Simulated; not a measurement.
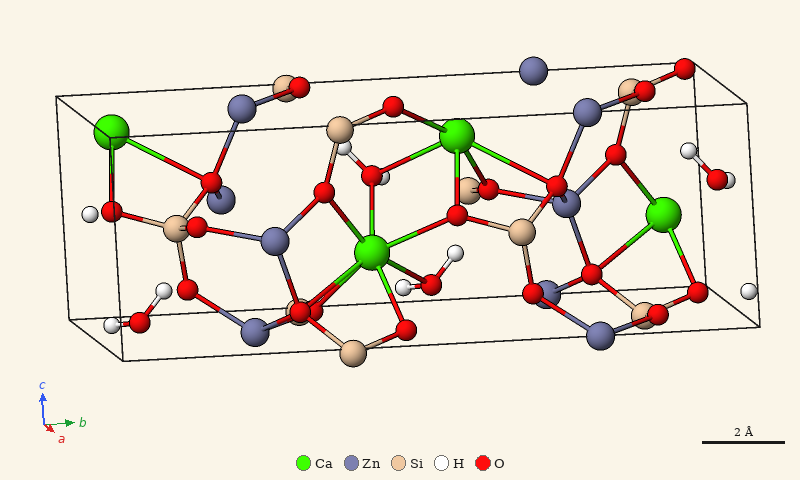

The image is a ball-and-stick drawing of a crystal, viewed slightly off an axis. Atoms at the boundary of the conventional unit cell (the box) are drawn once for each face, edge or corner they touch.

Edges and angles: a = 5.166 Å, b = 16.101 Å, c = 5.474 Å, α = 90.00°, β = 103.28°, γ = 90.00°.

Bonds are drawn for Ca–O up to 3.06 Å, H–O up to 1.27 Å, O–Si up to 2.05 Å, O–Zn up to 2.44 Å (cut-off distances).

The composition is CaZnSiH2O5.

Give the crystal system and centring.

Base-centred monoclinic.

To which atoms is each Ca bonded?

Seven O at about 2.3 to 2.8 Å.

What lies around Si?

Each Si has four O in a tetrahedral arrangement at about 1.6 Å.

How do the bonded atoms link up through the crystal?

The bonds build a three-dimensional framework.

The cell started as a structure listed in the Materials Project. Earlier steps of the study may have refined or changed the cell and positions. It was run through an electronic-structure code as a DFT input.

At this level of theory the cell isn't at rest (stretched, at -5 GPa), so its distances can differ from those at equilibrium, the more so the softer the solid.

Cost: the run behind this (20 atoms in its input) took 1.9 min (wall time) on one thread of Intel Xeon Platinum 8488C (Sapphire Rapids). Launch command: `dft run input.yaml --threads 1 --pin off --max-ram 2560MiB --backend cpu --events-out ev --progress --plain --runs-dir out`. The host was shared, so the time is rough. The program was a development build.
